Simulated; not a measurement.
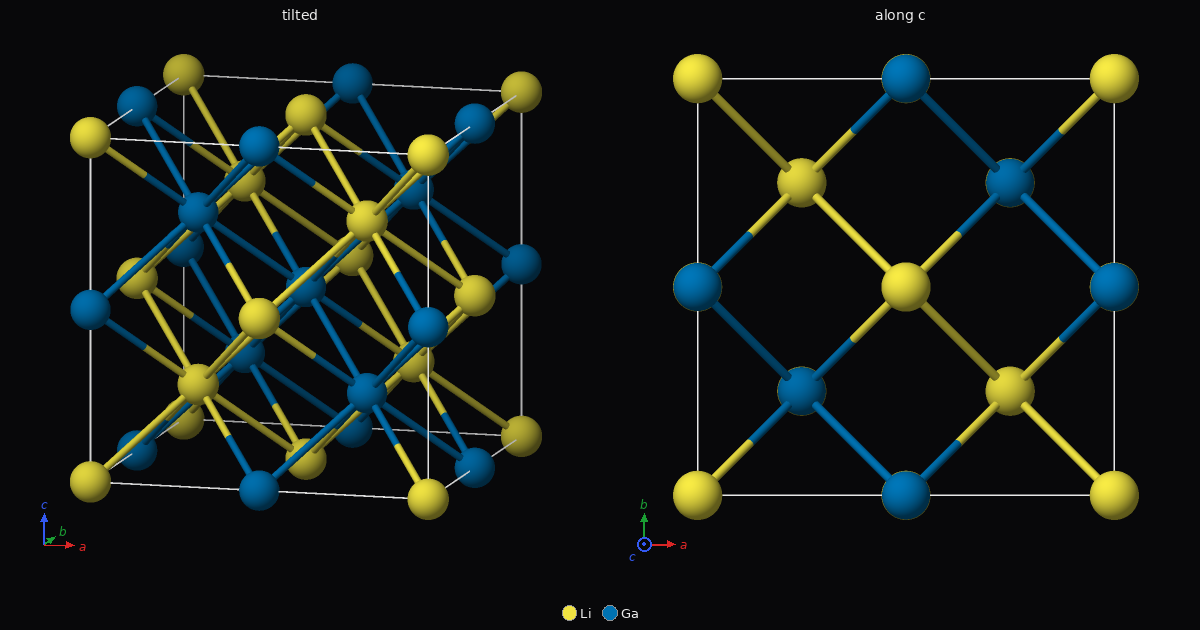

An orthographic ball-and-stick view of the structure, slightly off an axis and along the c axis. One conventional unit cell is framed, with atoms on its boundary repeated.

Cell constants: a = 6.17 Å, b = 6.17 Å, c = 6.17 Å, α = 90.00°, β = 90.00°, γ = 90.00°.

Determine the stoichiometry.

LiGa. The cell holds 8 Li, 8 Ga, counting shared atoms by their share.

What is Ga bonded to?

Each Ga has four Li and four Ga in a cubic arrangement (about 2.7 Å to Li, 2.7 Å to Ga).

How many neighbours does Li have, and of what kind?

Each Li has four Li and four Ga in a cubic arrangement (about 2.7 Å to Li, 2.7 Å to Ga).

Starting structure: a structure based on an entry of the Crystallography Open Database. Earlier steps of the study may have refined or changed the cell and positions. The program was used for an electronic-structure calculation on it.

Cost: the PBE single point behind this (4 atoms in its input) needed 0.76 s (wall time) on 2 threads of Arm Neoverse V1, with a peak memory of 0.31 GiB. The host was shared with other jobs. The program was a development build.
